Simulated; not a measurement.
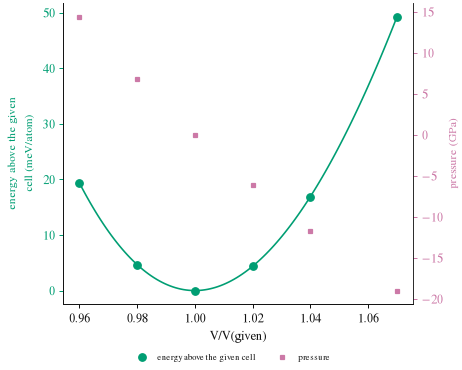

The figure shows the energy above the given cell and pressure against V/V(given) for TaC, space group Fm-3m (No. 225).

The given structure:
```
CELL_PARAMETERS angstrom
0.00000 2.23695 2.23695
2.23695 0.00000 2.23695
2.23695 2.23695 0.00000
ATOMIC_POSITIONS crystal
Ta 0.00000 0.00000 0.00000
C 0.50000 0.50000 0.50000
```

Calculation: plane-wave density functional theory, PAW datasets, Gaussian smearing 0.05 eV: equation of state, the given cell scaled in volume with shape and atoms relaxed at each volume (as far as symmetry leaves them free); third-order Birch-Murnaghan fit. Level: PBE, spin-orbit.

- PAW set: soft_2
- wave cutoff: 420 eV
- k mesh: 14×14×14
- symmetry use: detected

V(given) is 11.19 Å³/atom.

Question: Give the fitted equation-of-state parameters.

Answer: A third-order Birch–Murnaghan fit gives V0 = 11.19 Å³/atom, B0 = 323 GPa and B′ = 4.2.

Question: What does the pressure do across the range?

Answer: It falls from 14.4 GPa at V/V(given) 0.96 to −19.0 GPa at 1.07, and changes sign near 1.00.

Question: Is there a gap?

Answer: No, the levels on the k mesh show a metal at every point.

Time and hardware: 6 of the runs behind this (inputs of 2 atoms) needed 3.2 to 18 s of wall time each (median 3.6 s), on 4 threads of Arm Neoverse V2. Launch command: `dft run input.yaml --threads 4 --pin off --max-ram 7168MiB --backend cpu --events-out ev --progress --plain --runs-dir out`. The hosts were shared, and the program was a development build.
